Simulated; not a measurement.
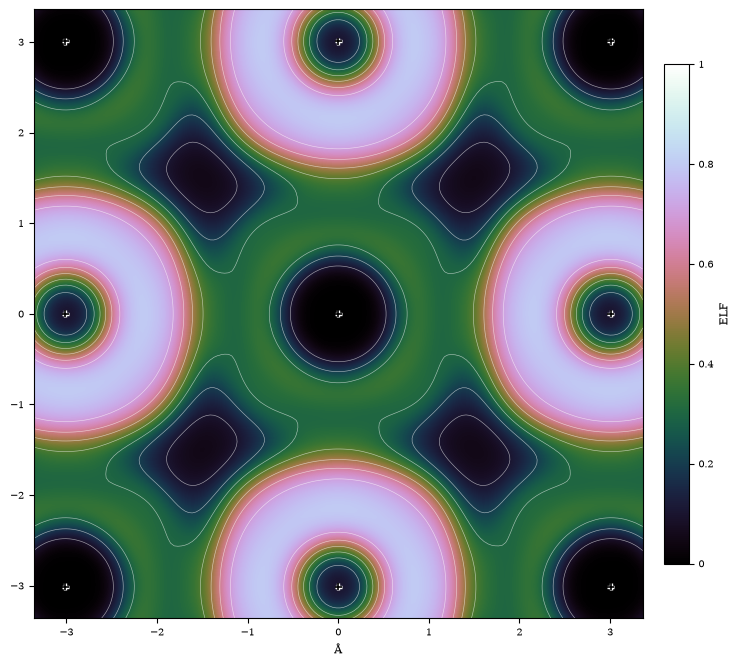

The ELF on a plane through atoms (crosses mark nuclei in the plane).

All numbers below come from DFT r2SCAN, scalar-relativistic, plane waves, PAW.

Candidates:
A. SnSe, a = 6.02 Å, b = 6.02 Å, c = 6.02 Å, α = 90.00°, β = 90.00°, γ = 90.00°. Space group Fm-3m.
B. Al3Ni2, a = 3.93 Å, b = 3.93 Å, c = 4.90 Å, α = 90.00°, β = 90.00°, γ = 120.00°. Space group P-3m1; a structure from a database of computed crystals, not necessarily the ambient phase; changed on purpose from its base cell (biaxial strain in the a-b plane, c and atoms relaxed: -2.0 %); computed pressure about 5 GPa in this cell; computed without spin polarisation.
C. AlGa3N4, a = 4.47 Å, b = 4.47 Å, c = 4.47 Å, α = 90.00°, β = 90.00°, γ = 90.00°. Space group P-43m; a cell that goes back to a database of computed crystals (as listed there, or changed since), not necessarily the ambient phase.

Which system is this?

Answer. Candidate A: SnSe on the (001) plane of the conventional cell, which holds Sn and Se. Sn–Se (3.01 Å): the ELF is about 0.40 at the midpoint and 0.30 at its lowest between the atoms.

Wall-clock times: r2SCAN single point (2 atoms), 12 s on one thread; r2SCAN cell relaxation (2 runs, 5 to 8 atoms), 68 to 75 s each on 1 to 2 threads. They ran on various AMD EPYC and Intel Xeon processors. Each time covers all that its run computed. The hosts were shared with other jobs. The program was a development build.
